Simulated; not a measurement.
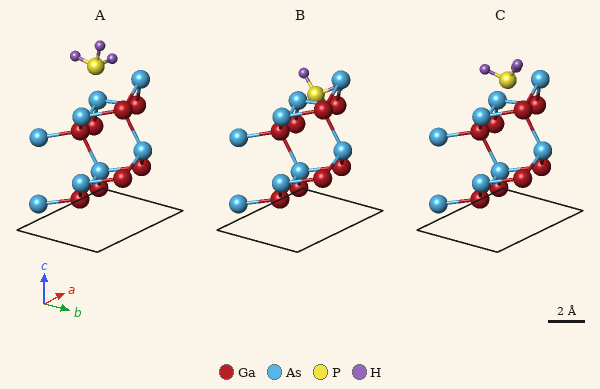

3 geometries from one constrained relaxation of a slab of composition Ga$_{8}$As$_{8}$PH$_{3}$ (cut from the F-43m phase), in shuffled order. Style: ball-and-stick. Shown: the cell of the calculation, outlined in the plane, without the vacuum (origin shifted), from a free direction.

Case: 1 PH3 a cell, donor, over a bridge Ga-As site. The slab is the (1 1 0) face of GaAs with PH3 on it. 8 atoms are held fixed.

Computed with DFT PBE+D3(BJ), scalar-relativistic, plane waves, PAW. Settings: plane-wave cutoff 420 eV; k-point mesh 2 × 3 × 1; occupations gaussian; smearing width 0.05 eV; no spin polarisation; dipole correction; atoms relaxed in a fixed cell; force threshold 0.04 eV/Å; at most 100 steps.

> Order the frames from highest to lowest energy.

A, C, B. They are steps 0, 12, 27, at +1.059 eV per cell of the calculation, +0.286 eV per cell of the calculation relative to the last. The energy falls by 1.059 eV per cell of the calculation in 27 geometry steps. Largest force component left free by the constraints: 1.6 eV/Å at the start, 0.018 eV/Å at the end. The largest move is that of an H atom, 3.77 Å at 69° to the normal (−c side). By element the largest moves are H 3.77 Å, P 2.52 Å, Ga 0.20 Å, As 0.04 Å. The cell stays as it was. Near-neighbour distances that change, for instance: As–P 2.763 → 3.750 Å, H–P 1.453 → 1.422 Å, As–Ga 2.439 → 2.465 Å, As–Ga 2.488 → 2.471 Å. Bond angles that change, for instance: H–P–H 93.8° → 100.3°, H–P–H 93.8° → 99.5°, Ga–As–Ga 96.4° → 101.5°. Cost: 12 min on 4 threads of Arm Neoverse V2, with other jobs on the host, peak memory 2.6 GiB.

Limits of the set-up: the periodic images lie only 5.7 Å apart, so the values are limited by the cell's size.
